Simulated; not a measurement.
# Run report: SnO, geometry relaxation (part 2 of 2)

The same run, continued: SnO (P4/nmm, 4 atoms in the cell); DFT r2SCAN, scalar-relativistic, plane waves, PAW, no spin polarisation; cutoff 500 eV, 10×10×8 k-mesh, Gaussian smearing of 0.01 eV. The structure derives from an entry of the Crystallography Open Database.

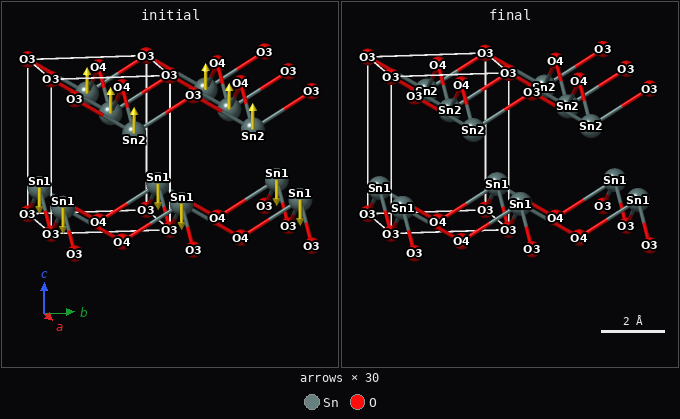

Before (left) and after (right) the relaxation, at one scale (ball-and-stick view of the cell of the calculation, repeated 2 × 2 × 1, seen slightly off an axis). The yellow arrows give the displacements (without the part carried along by the change of the cell), magnified 30 times. The largest moves relative to the cell, 0.028 Å, are those of Sn1 and Sn2. O stays in place. The drawn cell changes at constant volume: a = b 3.846 → 3.815 Å (−0.8 %), c 4.980 → 5.062 Å (+1.6 %). Among the contacts that change: Sn1–O3 2.245 → 2.227 Å. The space group stays P4/nmm (No. 129). Over 3 geometry steps the energy falls by 3.7 meV per atom. Largest force component: 0.41 eV/Å at the start, 0.0075 eV/Å at the end. Pressure: −2.71 GPa at the start and −0.62 GPa at the end. A last SCF at the same geometry on a re-selected plane-wave basis shifts the energy by +0.0 meV per atom. (Atoms are counted from 1 in the order of the input.)

```
basis re-selected at this cell: Δ(F+E_penalty+E_count) = +7.086e-6 eV, ΔP = +0.001 GPa vs the last step (what re-selecting the basis moved, of the pressure what is left beyond the Pulay correction that the steps carried, after the strain that the cell walked since its last selection, with what the two solves' SCF thresholds leave and, on support functions, any second-order correction that the steps lacked; it is no measure of the basis error at this ecutwfc). This SCF's stress stands 3.81e-2 GPa from its target on what of the cell is left free (relax.cell.stress_tol is 1.00e-1 GPa) and its largest allowed force component is 7.49e-3 eV/Å (relax.f_tol is 1.00e-2 eV/Å): within both
SCF converged after 5 iterations
Free energy (F): -13214.688439 eV
Harris-Foulkes:  -13214.688439 eV  (|F-HF|=2.87e-10)
Internal energy: -13214.688439 eV  (E = F + TS)
E sigma→0 (E₀):  -13214.688439 eV
Fermi energy:    9.486095 eV
--- Per-component energies (eV) ---
  E_band       = -239.156947
  E_kinetic    = 725.459459
  E_local      = -2882.501104  (includes V_loc(G=0)·N_el)
  E_nonlocal   = 29.889939
  E_hartree    = 1541.402564
  E_xc         = -896.442818
  E_vxc        = -419.828524  (∫ρ·V_xc dr)
  E_paw        = -8638.641119  (= ΣΔE_a)
  E_vpaw       = -801.400327  (= ΣTr[D̂ρ^β])
  E_aug_tail   = 0.002051  (compensation charges beyond the density's cutoff)
  E_vtau       = 26.416455  (kinetic-family band-sum trace: ∫τ·v_τ [+ j·A + Jᵃ·Aᵃ] dr)
  E_ewald      = -3095.264170
  E_core_change = 1.406758  (= ΣΔE_core)
  E_smearing   = -0.000000  (= −TS)
  E_closure    = -0.000000  (closes the sum)
  Σ components = -13214.688439   (vs F -13214.688439, Δ=0.00e0)
--- Forces (eV/Å), atoms counted from 1 ---
  atom   1  Sn     0.00000000     0.00000000    -0.00748754
  atom   2  Sn     0.00000000     0.00000000     0.00748754
  atom   3  O     -0.00000000     0.00000000    -0.00000000
  atom   4  O      0.00000000     0.00000000     0.00000000
  max |Σ_I F_I| component: 8.67e-19 eV/Å
--- Stress (GPa, compression-positive) ---
       -0.636612       0.000000       0.000000
        0.000000      -0.636612       0.000000
        0.000000       0.000000      -0.579463
  P = ⅓ Tr σ = -0.6176 GPa (-6.176 kbar)
--- Band table (eV; the first three rows and the last of 105) ---
  k-point 0: bands = ["-13.6819", "-13.1506", "-13.1287", "-13.1287", "-13.1039", "-13.0704", "-13.0568", "-13.0542", "-13.0138", "-13.0138", "-12.2036", "-9.5560", "1.2133", "2.5978", "2.6426", "2.6426", "5.4299", "5.7344", "5.7344", "9.1937", "11.5110", "13.3987", "14.4077", "14.4077"]
  k-point 1: bands = ["-13.6805", "-13.1520", "-13.1260", "-13.1260", "-13.1027", "-13.0704", "-13.0579", "-13.0546", "-13.0168", "-13.0168", "-12.2000", "-9.5560", "0.8915", "2.6531", "2.6531", "3.0756", "5.4237", "5.7327", "5.7327", "8.9957", "11.3659", "13.5300", "13.8585", "13.8585"]
  k-point 2: bands = ["-13.6772", "-13.1554", "-13.1188", "-13.1188", "-13.0998", "-13.0702", "-13.0609", "-13.0557", "-13.0247", "-13.0247", "-12.1915", "-9.5561", "0.4228", "2.6789", "2.6789", "4.0039", "5.4088", "5.7284", "5.7284", "8.3878", "11.2187", "13.2476", "13.2476", "13.5502"]
  k-point 104: bands = ["-13.5875", "-13.5875", "-13.1168", "-13.1168", "-13.0844", "-13.0844", "-13.0333", "-13.0333", "-13.0024", "-13.0024", "-10.4378", "-10.4378", "-0.0231", "-0.0231", "3.4373", "3.4373", "6.4048", "6.4048", "6.5748", "6.5748", "11.9020", "11.9020", "13.2282", "13.2282"]
--- Relaxed structure (4 steps of the walk, 4 accepted, 1 SCFs on fresh bases) ---
  F+E_penalty+E_count = -13214.68843929 eV   max|allowed force component| = 7.488e-3 eV/Å   (the final SCF, on the basis selected at the relaxed cell)
  cell:  # Å, volume = 73.6742 Å³
    - [3.8151768024797614, -8.835443260231209e-35, 0.0]
    - [-8.835443260231209e-35, 3.8151768024797614, 0.0]
    - [0.0, 0.0, 5.061577679710201]
  atoms:
    - { symbol: Sn, position: [0.5000000000000001, -1.3363823550460978e-51, 0.22696517050045686] }
    - { symbol: Sn, position: [-7.334584580895322e-38, 0.5000000000000001, 0.7730348294995434] }
    - { symbol: O, position: [1.2224307634825437e-37, -5.026911708464872e-88, -9.668915933080053e-35] }
    - { symbol: O, position: [0.5000000000000001, 0.5000000000000001, 2.127161505277612e-34] }
```

Trajectory as extended XYZ (Å, eV, eV/Å), 5 frames, from step=1 to step=5
```
4
Lattice="3.8464 0.0000 0.0000 0.0000 3.8464 0.0000 0.0000 0.0000 4.9797" Properties=species:S:1:pos:R:3:forces:R:3 step=1 energy=-13214.67350 pressure_GPa=-2.71
Sn    1.9232    0.0000    1.1582    0.0000   0.0000  -0.4092
Sn    0.0000    1.9232    3.8215    0.0000   0.0000   0.4092
O     0.0000    0.0000    0.0000    0.0000   0.0000   0.0000
O     1.9232    1.9232    0.0000    0.0000   0.0000   0.0000
4
Lattice="3.8298 0.0000 0.0000 0.0000 3.8298 0.0000 0.0000 0.0000 5.0229" Properties=species:S:1:pos:R:3:forces:R:3 step=2 energy=-13214.68155 pressure_GPa=0.05
Sn    1.9149    0.0000    1.1262    0.0000   0.0000   0.3253
Sn    0.0000    1.9149    3.8967    0.0000   0.0000  -0.3253
O     0.0000    0.0000    0.0000    0.0000   0.0000   0.0000
O     1.9149    1.9149    0.0000    0.0000   0.0000   0.0000
4
Lattice="3.8211 0.0000 0.0000 0.0000 3.8211 0.0000 0.0000 0.0000 5.0458" Properties=species:S:1:pos:R:3:forces:R:3 step=3 energy=-13214.68814 pressure_GPa=-0.73
Sn    1.9106    0.0000    1.1458    0.0000   0.0000   0.0076
Sn    0.0000    1.9106    3.9000    0.0000   0.0000  -0.0076
O     0.0000    0.0000    0.0000    0.0000   0.0000   0.0000
O     1.9106    1.9106    0.0000    0.0000   0.0000   0.0000
4
Lattice="3.8152 0.0000 0.0000 0.0000 3.8152 0.0000 0.0000 0.0000 5.0616" Properties=species:S:1:pos:R:3:forces:R:3 step=4 energy=-13214.68845 pressure_GPa=-0.62
Sn    1.9076    0.0000    1.1488    0.0000   0.0000  -0.0076
Sn    0.0000    1.9076    3.9128    0.0000   0.0000   0.0076
O     0.0000    0.0000    0.0000    0.0000   0.0000   0.0000
O     1.9076    1.9076    0.0000    0.0000   0.0000   0.0000
4
Lattice="3.8152 0.0000 0.0000 0.0000 3.8152 0.0000 0.0000 0.0000 5.0616" Properties=species:S:1:pos:R:3:forces:R:3 step=5 energy=-13214.68844 pressure_GPa=-0.62
Sn    1.9076    0.0000    1.1488    0.0000   0.0000  -0.0075
Sn    0.0000    1.9076    3.9128    0.0000   0.0000   0.0075
O     0.0000    0.0000    0.0000    0.0000   0.0000   0.0000
O     1.9076    1.9076    0.0000    0.0000   0.0000   0.0000
```

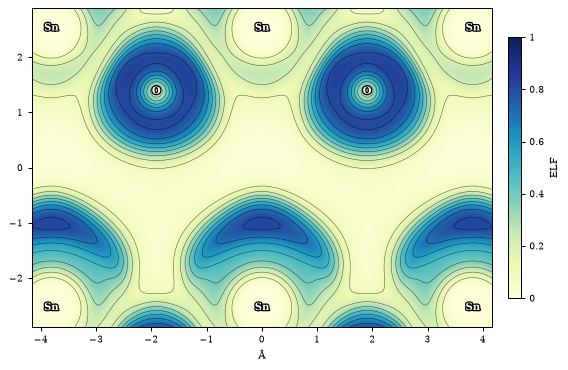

Electron localisation function on the (010) plane of the conventional cell. The section cuts through Sn and O sites. Sn–O (2.23 Å): the ELF is about 0.20 at the midpoint. In a PAW calculation such maps are meaningful between the atoms, not at the nuclei.

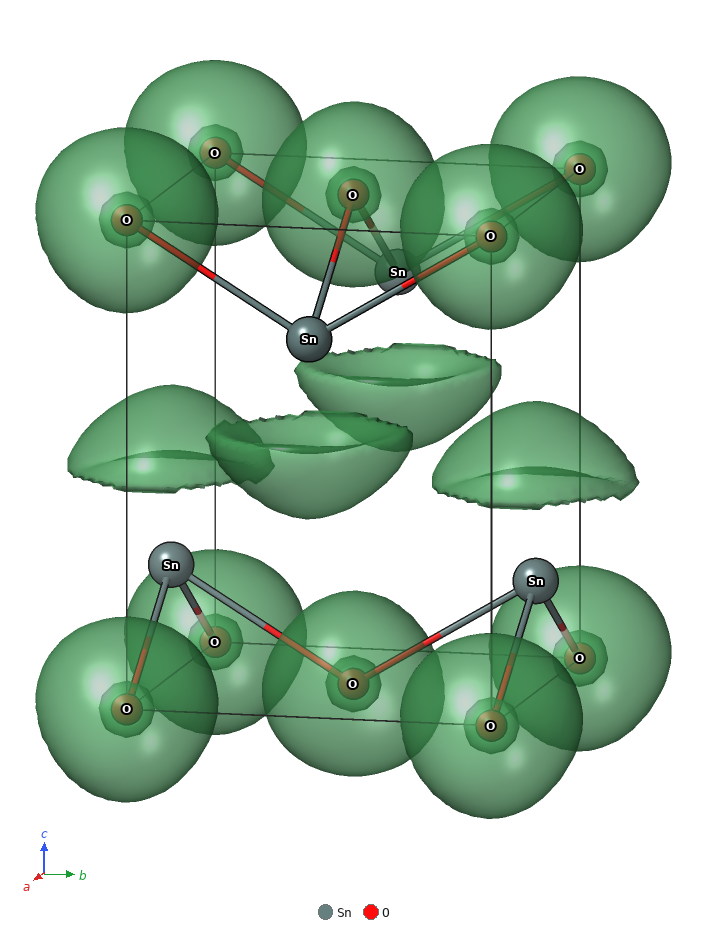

Isosurface of the ELF at 0.6 (green), seen slightly off an axis. Core shells and regions of very low density are left out. Sticks mark near contacts. The outline is the cell set on symmetry axes. Values along some short contacts: Sn–O (2.23 Å): the ELF is about 0.20 at the midpoint.

The run was set up as follows.

Input
```yaml
crystal:
  lattice:
    - [3.8464161274, 0.0, 0.0]
    - [0.0, 3.8464161274, 0.0]
    - [0.0, 0.0, 4.9796946155]
  atoms:
    - { symbol: Sn, position: [0.5, 0.0, 0.2325790935] }
    - { symbol: Sn, position: [0.0, 0.5, 0.7674209065] }
    - { symbol: O, position: [0.0, 0.0, 0.0] }
    - { symbol: O, position: [0.5, 0.5, 0.0] }
basis:
  ecutwfc: 500
kpoints:
  mp_grid: { grid: [10, 10, 8] }
hamiltonian:
  xc: r2scan
scf:
  occupations: { method: gaussian, width: 0.01 }
output:
  forces: true
  stress: true
  eigenvalues: true
  write_density: true
  write_potential: true
  elf: true
  volumetric_format: npy
relax:
  adjacent_minimum: "off"
  f_tol: 0.01
  max_steps: 30
  cell: { stress_tol: 0.1, fix: [volume] }
```

Launched with:
```bash
dft run input.yaml --threads 2 --pin off --max-ram 5120MiB --backend cpu --events-out ev --progress --plain --runs-dir out
```

Summary

```csv
quantity,value
outcome,converged
space group (tolerance 0.01 Å),P4/nmm (129)
electrons treated,40
free energy,−13214.6884 eV
Fermi energy,9.486 eV
gap on the k-point mesh,0.58 eV
pressure,−0.62 GPa
final volume,73.67 Å³
largest force (length of the vector) at the end,0.007 eV/Å
final cell,"a = 3.815 Å, b = 3.815 Å, c = 5.062 Å, α = 90.00°, β = 90.00°, γ = 90.00°"
hardware,"2 threads of Arm Neoverse V1, 24 GiB of memory available, shared host"
wall time,69 s (CPU time 2.3 min)
peak memory,0.65 GiB
```
